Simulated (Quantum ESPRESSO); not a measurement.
**Single-point calculation, with input and output: MoTe2 (part 1 of 2)**

The run: single-point calculation of MoTe2 (P6₃/mmc, 6 atoms in the cell). Method and program: Kohn-Sham DFT of a periodic cell, PBEsol, GBRV 1.5 PBEsol, no spin polarisation (Quantum ESPRESSO 7.5).

The structure derives from an entry of the Crystallography Open Database. The volume is scaled by 0.98.

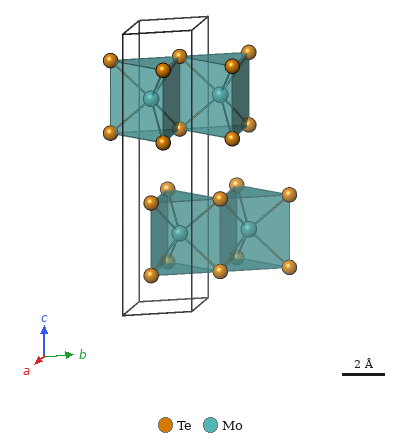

**Figure 1.** The input geometry (polyhedral view of the cell of the calculation, repeated 1 × 2 × 1, seen slightly off an axis; polyhedra are completed across the faces of the cell). An atom can appear more than once, as a periodic image.

### Summary

```json
{"quantity": "outcome", "value": "converged"}
{"quantity": "space group (tolerance 0.01 Å)", "value": "P6₃/mmc (194)"}
{"quantity": "electrons treated", "value": "52"}
{"quantity": "free energy", "value": "−5231.7762 eV"}
{"quantity": "Fermi energy", "value": "10.616 eV"}
{"quantity": "gap on the k-point mesh", "value": "0.69 eV"}
{"quantity": "pressure", "value": "1.94 GPa"}
{"quantity": "hardware", "value": "2 threads of Arm Neoverse V1, 24 GiB of memory available, shared host"}
{"quantity": "wall time", "value": "69 s (CPU time 2.3 min)"}
{"quantity": "peak memory", "value": "0.6 GiB"}
```

### Input file
```
&CONTROL
  calculation = 'scf'
  prefix = 'pwscf'
  outdir = './tmp'
  pseudo_dir = './pseudo'
  tstress = .true.
  disk_io = 'nowf'
/
&SYSTEM
  ibrav = 0
  nat = 6
  ntyp = 2
  ecutwfc = 45
  ecutrho = 360
  nbnd = 36
  occupations = 'smearing'
  smearing = 'fd'
  degauss = 0.00367493
/
&ELECTRONS
  conv_thr = 1.2d-09
  electron_maxstep = 120
  mixing_beta = 0.5
/
ATOMIC_SPECIES
Te   127.6000 te_pbesol_v1.uspp.F.UPF
Mo    95.9500 mo_pbesol_v1.uspp.F.UPF
CELL_PARAMETERS angstrom
   3.4945872080    0.0000000000    0.0000000000
  -1.7472936040    3.0264012979    0.0000000000
   0.0000000000    0.0000000000   13.8798146239
ATOMIC_POSITIONS crystal
Te     0.6666666667    0.3333333333    0.3790000000
Te     0.3333333333    0.6666666667    0.8790000000
Te     0.6666666667    0.3333333333    0.1210000000
Te     0.3333333333    0.6666666667    0.6210000000
Mo     0.6666666667    0.3333333333    0.7500000000
Mo     0.3333333333    0.6666666667    0.2500000000
K_POINTS automatic
9 9 2 0 0 0
```

Launch command:
```bash
OMP_NUM_THREADS=1 mpirun -n 2 pw.x -nk 2 -in pw.in > pw.out
```

### Log
```
This program is part of the open-source Quantum ESPRESSO suite
     for quantum simulation of materials; please cite
         "P. Giannozzi et al., J. Phys.:Condens. Matter 21 395502 (2009);
         "P. Giannozzi et al., J. Phys.:Condens. Matter 29 465901 (2017);
         "P. Giannozzi et al., J. Chem. Phys. 152 154105 (2020);
          URL
     in publications or presentations arising from this work. More details at

     Message from routine setup:
     using ibrav=0 with symmetry is DISCOURAGED, use correct ibrav instead

     K-points division:     npool     =       2
     Subspace diagonalization in iterative solution of the eigenvalue problem:
     a serial algorithm will be used

     G-vector sticks info
     --------------------
     sticks:   dense  smooth     PW     G-vecs:    dense   smooth      PW
     Sum        1069     547    163               114147    40391    6715

     Using Slab Decomposition

     bravais-lattice index     =            0
     lattice parameter (alat)  =       6.6038  a.u.
     unit-cell volume          =     990.6099 (a.u.)^3
     number of atoms/cell      =            6
     number of atomic types    =            2
     number of electrons       =        52.00
     number of Kohn-Sham states=           36
     kinetic-energy cutoff     =      45.0000  Ry
     charge density cutoff     =     360.0000  Ry
     scf convergence threshold =      1.2E-09
     mixing beta               =       0.5000
     number of iterations used =            8  plain     mixing
     Exchange-correlation= SLA  PW   PSX  PSC
                           (   1   4  10   8   0   0   0)

     celldm(1)=   6.603813  celldm(2)=   0.000000  celldm(3)=   0.000000
     celldm(4)=   0.000000  celldm(5)=   0.000000  celldm(6)=   0.000000

     crystal axes: (cart. coord. in units of alat)
               a(1) = (   1.000000   0.000000   0.000000 )
               a(2) = (  -0.500000   0.866025   0.000000 )
               a(3) = (   0.000000   0.000000   3.971804 )

     reciprocal axes: (cart. coord. in units 2 pi/alat)
               b(1) = (  1.000000  0.577350 -0.000000 )
               b(2) = (  0.000000  1.154701  0.000000 )
               b(3) = (  0.000000 -0.000000  0.251775 )

     PseudoPot. # 1 for Te read from file:
     te_pbesol_v1.uspp.F.UPF
     Pseudo is Ultrasoft + core correction, Zval =  6.0
     Generated by new atomic code, or converted to UPF format
     Using radial grid of  891 points,  5 beta functions with:
                l(1) =   0
                l(2) =   0
                l(3) =   1
                l(4) =   1
                l(5) =   2
     Q(r) pseudized with  6 coefficients,  rinner =    1.800   1.800   1.800
                                                       1.800   1.800

     PseudoPot. # 2 for Mo read from file:
     mo_pbesol_v1.uspp.F.UPF
     Pseudo is Ultrasoft + core correction, Zval = 14.0
     Generated by new atomic code, or converted to UPF format
     Using radial grid of  889 points,  6 beta functions with:
                l(1) =   0
                l(2) =   0
                l(3) =   1
                l(4) =   1
                l(5) =   2
                l(6) =   2
     Q(r) pseudized with  6 coefficients,  rinner =    1.000   1.000   1.000
                                                       1.000   1.000

     atomic species   valence    mass     pseudopotential
     Te                6.00   127.60000     Te( 1.00)
     Mo               14.00    95.95000     Mo( 1.00)

     24 Sym. Ops., with inversion, found (12 have fractional translation)

   Cartesian axes

     site n.     atom                  positions (alat units)
         1        Te     tau(   1) = (   0.5000000   0.2886751   1.5053136  )
         2        Te     tau(   2) = (  -0.0000000   0.5773503   3.4912155  )
         3        Te     tau(   3) = (   0.5000000   0.2886751   0.4805883  )
         4        Te     tau(   4) = (  -0.0000000   0.5773503   2.4664901  )
         5        Mo     tau(   5) = (   0.5000000   0.2886751   2.9788528  )
         6        Mo     tau(   6) = (  -0.0000000   0.5773503   0.9929509  )

     number of k points=    24  Fermi-Dirac smearing, width (Ry)=  0.0037
                       cart. coord. in units 2pi/alat
        k(    1) = (   0.0000000   0.0000000   0.0000000), wk =   0.0123457
        k(    2) = (   0.0000000   0.0000000  -0.1258874), wk =   0.0123457
        k(    3) = (   0.0000000   0.1283001   0.0000000), wk =   0.0740741
        k(    4) = (   0.0000000   0.1283001  -0.1258874), wk =   0.0740741
        k(    5) = (   0.0000000   0.2566001   0.0000000), wk =   0.0740741
        k(    6) = (   0.0000000   0.2566001  -0.1258874), wk =   0.0740741
        k(    7) = (   0.0000000   0.3849002   0.0000000), wk =   0.0740741
        k(    8) = (   0.0000000   0.3849002  -0.1258874), wk =   0.0740741
        k(    9) = (   0.0000000   0.5132002   0.0000000), wk =   0.0740741
        k(   10) = (   0.0000000   0.5132002  -0.1258874), wk =   0.0740741
        k(   11) = (   0.1111111   0.1924501   0.0000000), wk =   0.0740741
        k(   12) = (   0.1111111   0.1924501  -0.1258874), wk =   0.0740741
        k(   13) = (   0.1111111   0.3207501   0.0000000), wk =   0.1481481
        k(   14) = (   0.1111111   0.3207501  -0.1258874), wk =   0.1481481
        k(   15) = (   0.1111111   0.4490502   0.0000000), wk =   0.1481481
        k(   16) = (   0.1111111   0.4490502  -0.1258874), wk =   0.1481481
        k(   17) = (   0.1111111   0.5773503   0.0000000), wk =   0.0740741
        k(   18) = (   0.1111111   0.5773503  -0.1258874), wk =   0.0740741
        k(   19) = (   0.2222222   0.3849002   0.0000000), wk =   0.0740741
        k(   20) = (   0.2222222   0.3849002  -0.1258874), wk =   0.0740741
        k(   21) = (   0.2222222   0.5132002   0.0000000), wk =   0.1481481
        k(   22) = (   0.2222222   0.5132002  -0.1258874), wk =   0.1481481
        k(   23) = (   0.3333333   0.5773503   0.0000000), wk =   0.0246914
        k(   24) = (   0.3333333   0.5773503  -0.1258874), wk =   0.0246914

     Dense  grid:   114147 G-vectors     FFT dimensions: (  40,  40, 160)

     Smooth grid:    40391 G-vectors     FFT dimensions: (  30,  30, 120)

     Initial potential from superposition of free atoms

     starting charge      51.9973, renormalised to      52.0000
     Starting wfcs are   42 randomized atomic wfcs

     Self-consistent Calculation

     iteration #  1     ecut=    45.00 Ry     beta= 0.50
     Davidson diagonalization with overlap
     ethr =  1.00E-02,  avg # of iterations =  3.3

     total energy              =    -383.86365111 Ry
     estimated scf accuracy    <       1.16994576 Ry

     iteration #  2     ecut=    45.00 Ry     beta= 0.50
     Davidson diagonalization with overlap
     ethr =  2.25E-03,  avg # of iterations =  3.7

     total energy              =    -383.74120256 Ry
     estimated scf accuracy    <       7.81758479 Ry

     iteration #  3     ecut=    45.00 Ry     beta= 0.50
     Davidson diagonalization with overlap
     ethr =  2.25E-03,  avg # of iterations =  2.8

     total energy              =    -384.51802193 Ry
     estimated scf accuracy    <       0.04756070 Ry

     iteration #  4     ecut=    45.00 Ry     beta= 0.50
     Davidson diagonalization with overlap
     ethr =  9.15E-05,  avg # of iterations =  4.8

     total energy              =    -384.52812572 Ry
     estimated scf accuracy    <       0.00433525 Ry

     iteration #  5     ecut=    45.00 Ry     beta= 0.50
     Davidson diagonalization with overlap
     ethr =  8.34E-06,  avg # of iterations =  4.0

     total energy              =    -384.52806686 Ry
     estimated scf accuracy    <       0.00518079 Ry

     iteration #  6     ecut=    45.00 Ry     beta= 0.50
     Davidson diagonalization with overlap
     ethr =  8.34E-06,  avg # of iterations =  1.6

     total energy              =    -384.52837356 Ry
     estimated scf accuracy    <       0.00050040 Ry

     iteration #  7     ecut=    45.00 Ry     beta= 0.50
     Davidson diagonalization with overlap
     ethr =  9.62E-07,  avg # of iterations =  2.5

     total energy              =    -384.52845720 Ry
     estimated scf accuracy    <       0.00001498 Ry

     iteration #  8     ecut=    45.00 Ry     beta= 0.50
     Davidson diagonalization with overlap
     ethr =  2.88E-08,  avg # of iterations =  3.8

     total energy              =    -384.52845869 Ry
     estimated scf accuracy    <       0.00002946 Ry

     iteration #  9     ecut=    45.00 Ry     beta= 0.50
     Davidson diagonalization with overlap
     ethr =  2.88E-08,  avg # of iterations =  1.7

     total energy              =    -384.52846098 Ry
     estimated scf accuracy    <       0.00000075 Ry

     iteration # 10     ecut=    45.00 Ry     beta= 0.50
     Davidson diagonalization with overlap
     ethr =  1.45E-09,  avg # of iterations =  3.6

     total energy              =    -384.52846119 Ry
     estimated scf accuracy    <          7.1E-09 Ry

     iteration # 11     ecut=    45.00 Ry     beta= 0.50
     Davidson diagonalization with overlap
     ethr =  1.37E-11,  avg # of iterations =  5.2

     total energy              =    -384.52846120 Ry
     estimated scf accuracy    <       0.00000002 Ry

     iteration # 12     ecut=    45.00 Ry     beta= 0.50
     Davidson diagonalization with overlap
     ethr =  1.37E-11,  avg # of iterations =  2.6

     total energy              =    -384.52846121 Ry
     estimated scf accuracy    <          1.3E-09 Ry

     iteration # 13     ecut=    45.00 Ry     beta= 0.50
     Davidson diagonalization with overlap
     ethr =  2.43E-12,  avg # of iterations =  2.0

     End of self-consistent calculation

          k = 0.0000 0.0000 0.0000 (  5019 PWs)   bands (ev):

   -50.5127 -50.5126 -24.7185 -24.7184 -24.5714 -24.5714 -24.5714 -24.5714
    -2.9816  -2.6500  -2.0901  -1.5644   4.1788   5.5099   7.0163   8.3512
     8.3512   8.3637   8.3637   9.1263   9.1665   9.1665   9.2040   9.2040
     9.9371  10.3015  13.2261  13.2261  13.3430  13.3430  13.4429  13.4429
    13.7220  13.7220  16.0181  16.4106

          k = 0.0000 0.0000-0.1259 (  5012 PWs)   bands (ev):

   -50.5126 -50.5126 -24.7184 -24.7184 -24.5714 -24.5714 -24.5714 -24.5714
    -2.8545  -2.8545  -1.7924  -1.7924   4.6913   4.6913   8.1199   8.1199
     8.3574   8.3574   8.3574   8.3574   9.1853   9.1853   9.1853   9.1853
    10.2068  10.2068  13.2561  13.2561  13.2561  13.2561  13.6100  13.6100
    13.6100  13.6100  16.2954  16.2954

          k = 0.0000 0.1283 0.0000 (  5010 PWs)   bands (ev):
```
